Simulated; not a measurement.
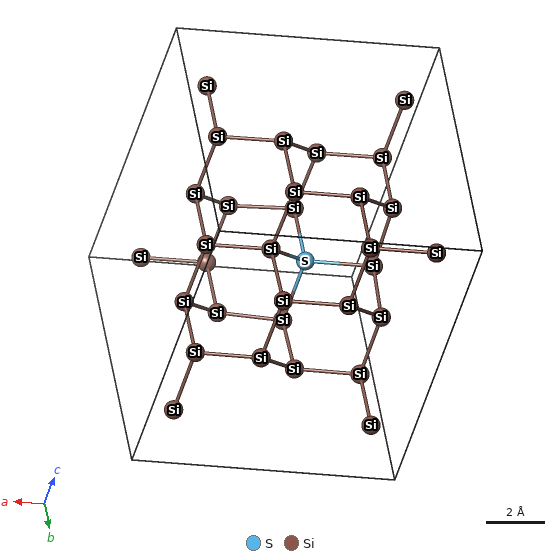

The image is a ball-and-stick drawing of a crystal, viewed from a general direction. Lines trace the edges of the supercell. The host is Si, in a cell of 32 sites, and the cell is neutral.

What imperfection does the supercell contain?

Answer. Sulfur on a silicon site (a substitutional impurity). It is bonded to four Si in a tetrahedral arrangement at about 2.4 Å.

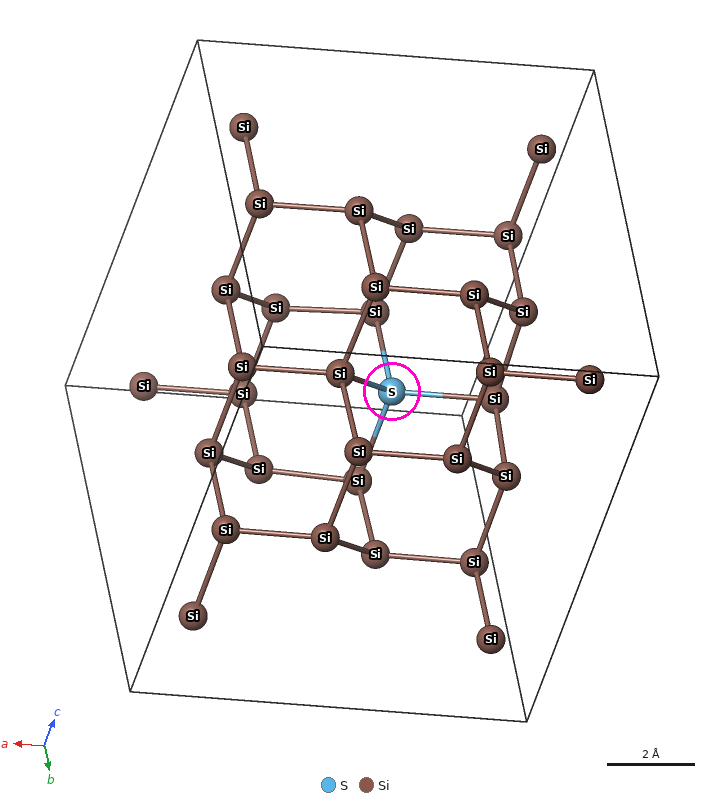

The same cell with a ring at the defect's site.

The atoms were relaxed in the host's cell with DFT PBEsol, scalar-relativistic, plane waves, PAW.

The PBEsol relaxation behind this (32 atoms in its input) took 3 min (wall time) on 4 threads of Arm Neoverse V1, with a peak memory of 1.8 GiB. The machine was shared with other jobs. The program was a development build.
